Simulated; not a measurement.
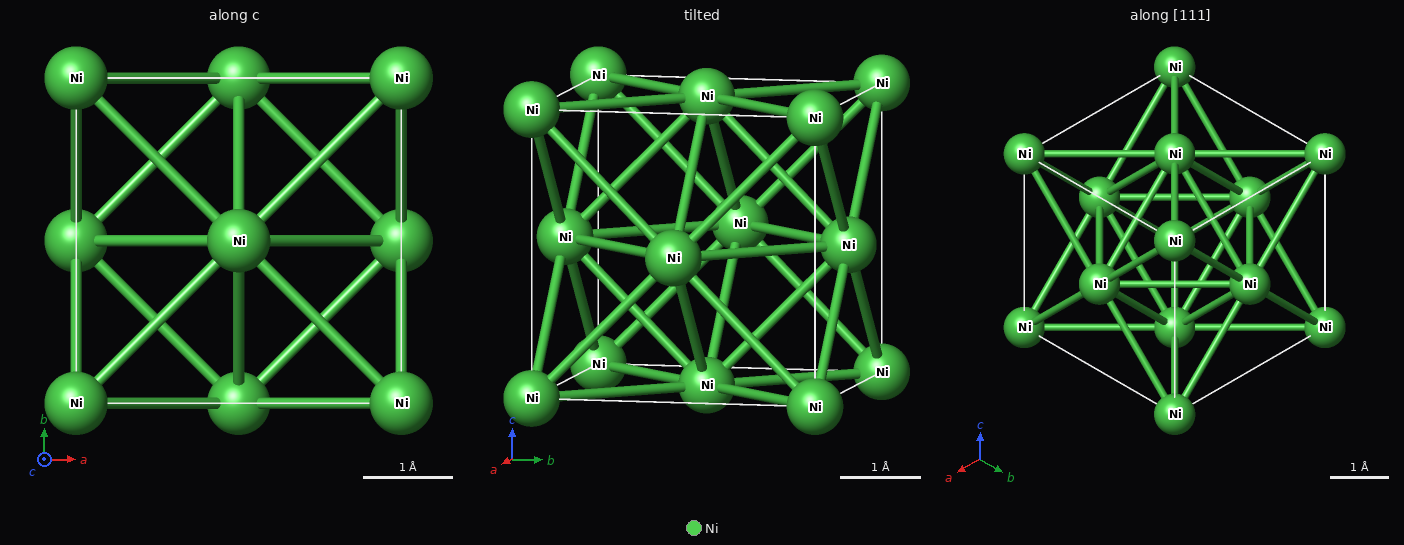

Crystal structure, ball-and-stick style, seen along the c axis, slightly off an axis and along [111]. Atoms at the boundary of the conventional unit cell (the box) are drawn once for each face, edge or corner they touch.

Determine the atoms per cell.

Answer. 4 (nickel), counting shared atoms by their share.

What are the crystal system and the lattice centring?

Answer. Face-centred cubic.

Name the space group.

Answer. Fm-3m (No. 225), with Ni on 4a.

Which known structure type is this?

Answer. Face-centred cubic (Cu type).

How far does the bonding extend?

Answer. The bonds build a three-dimensional framework.

The starting point was a structure as deposited in the Crystallography Open Database. The cell was then strained or its atoms displaced on purpose. It was run through an electronic-structure code as a DFT input.

At this level of theory the cell isn't at rest (stretched, at -27 GPa), so its distances can differ from those at equilibrium, the more so the softer the solid.

Run time: the PBEsol single point behind this took 11 s of wall time on one thread of Arm Neoverse V2, with a peak memory of 0.37 GiB. Launch command: `dft run input.yaml --threads 1 --pin off --max-ram 2560MiB --backend cpu --events-out ev --progress --plain --runs-dir out`. The host was shared, and the program was a development build.
